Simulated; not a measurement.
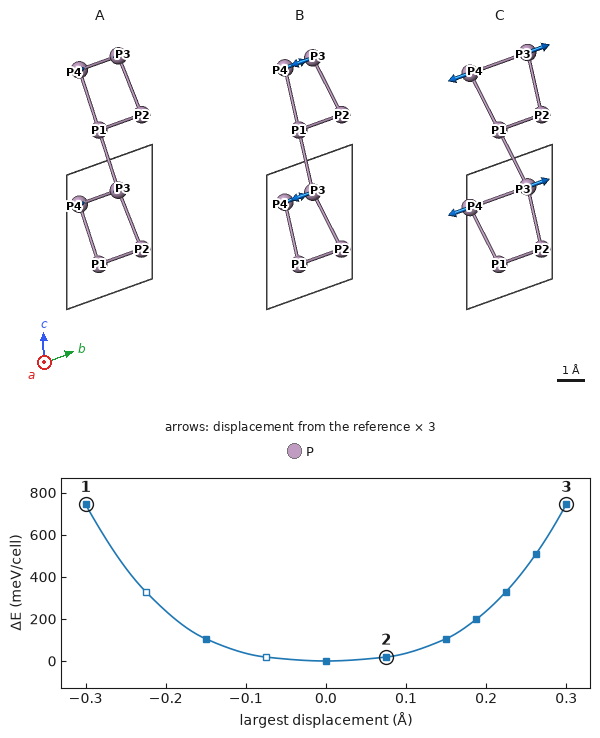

Energy scan for a crystal of P (P4/mmm), in which a normal mode of wave vector (1/2, 1/2, 1/2) of the primitive cell, folded into a doubled cell, (one arbitrary combination within a set of 4 degenerate modes) is frozen in with the cell fixed, the amplitude being the largest displacement of an atom. The frames are shuffled; the numbered points of the plot belong to them. Hollow markers are points alike by symmetry, not computed again. The picture is a ball-and-stick view of the cell of the calculation, repeated 3 × 1 × 2 with one cell outlined, seen along the a axis. Blue arrows: displacements from the reference.

All numbers below come from DFT PBEsol, scalar-relativistic, plane waves, PAW. Set-up: plane-wave cutoff 420 eV; k-point mesh 18 × 18 × 18; occupations gaussian; smearing width 0.15 eV; no spin polarisation. Energies (free energies at the smearing named) are counted from the relaxed crystal.

### Which frame belongs to which numbered point?

Point 1 is frame C (the amplitude −0.30 Å, 744 meV/cell); 2 is frame A (the amplitude 0.075 Å, 19 meV/cell); 3 is frame B (the amplitude 0.30 Å, 744 meV/cell). The harmonic wavenumber of the mode is 157 cm⁻¹, a stable vibration. Of the computed points the lowest is at the amplitude 0.00 Å, 0 meV/cell. The end points stand at 744 meV/cell (−0.30 Å) and 744 meV/cell (0.30 Å). The well is symmetric. At the highest point the shortest interatomic distance is 2.06 Å, against 2.40 Å in the reference.

Wall-clock times, where recorded: PBEsol single point (9 runs, 4 atoms), 20 to 59 s each; PBEsol phonon run, 4.3 min. They ran on 2 threads of Intel Xeon Platinum 8488C (Sapphire Rapids). Launch command: `dft run input.yaml --threads 2 --pin off --max-ram 5120MiB --backend cpu --events-out ev --progress --plain --runs-dir out`. Each time covers all that its run computed. The hosts were shared, and the program was a development build.
